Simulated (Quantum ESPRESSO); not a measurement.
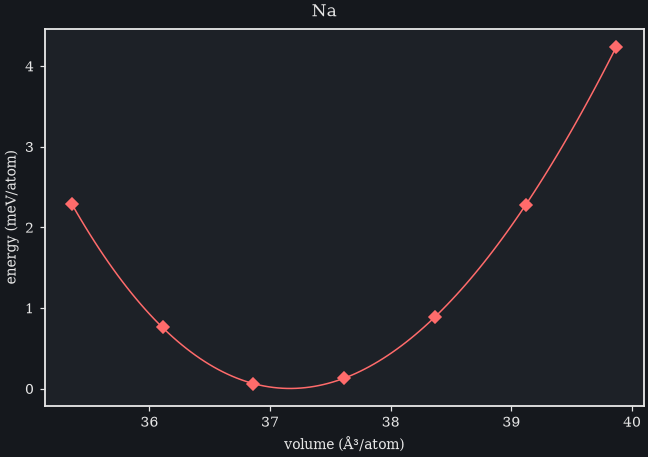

The picture above shows the energy against volume for Na, space group I4/mmm (No. 139).

Structure:
```cif
data_structure
_symmetry_space_group_name_H-M 'P 1'
_symmetry_Int_Tables_number 1
_cell_length_a 3.7532
_cell_length_b 3.7532
_cell_length_c 3.7532
_cell_angle_alpha 119.587
_cell_angle_beta 119.587
_cell_angle_gamma 90.716
_cell_volume 37.61
loop_
_atom_site_label
_atom_site_type_symbol
_atom_site_fract_x
_atom_site_fract_y
_atom_site_fract_z
_atom_site_occupancy
Na1 Na 0.00000 0.00000 0.00000 1
```

How it was computed, with Quantum ESPRESSO 7.5: plane-wave DFT, no spin polarisation; energies at scaled volumes of the given cell, shape and fractions fixed, counted from the fit's minimum, third-order Birch-Murnaghan fit. Level: PBE.

```csv
setting,value
k mesh,10×10×10
occupations,Fermi–Dirac
smearing width,0.05 eV
potentials,SSSP 1.3 efficiency PBE
wave cutoff,748.3 eV
density cutoff,5987 eV
```

From this curve and the settings, what does the calculation give for the pressure at the same points?

The pressure falls from 0.43 GPa at volume 35.36 Å³/atom to −0.47 GPa at 39.87 Å³/atom, and changes sign near 37.21 Å³/atom.

```tsv
volume (Å³/atom)	pressure (GPa)
35.36	0.43
36.11	0.24
36.86	0.07
37.61	-0.08
38.37	-0.22
39.12	-0.35
39.87	-0.47
```

Limits of the calculation: the atomic fractions, and in a volume scan the shape, are frozen while scaling, which makes layered, chain and framework solids too stiff.

The PBE equation of state behind this needed 3.3 min (wall time) on one thread of Arm Neoverse V1. The command was `OMP_NUM_THREADS=1 pw.x -in pw.in > pw.out`. The host was shared, so the time is rough.
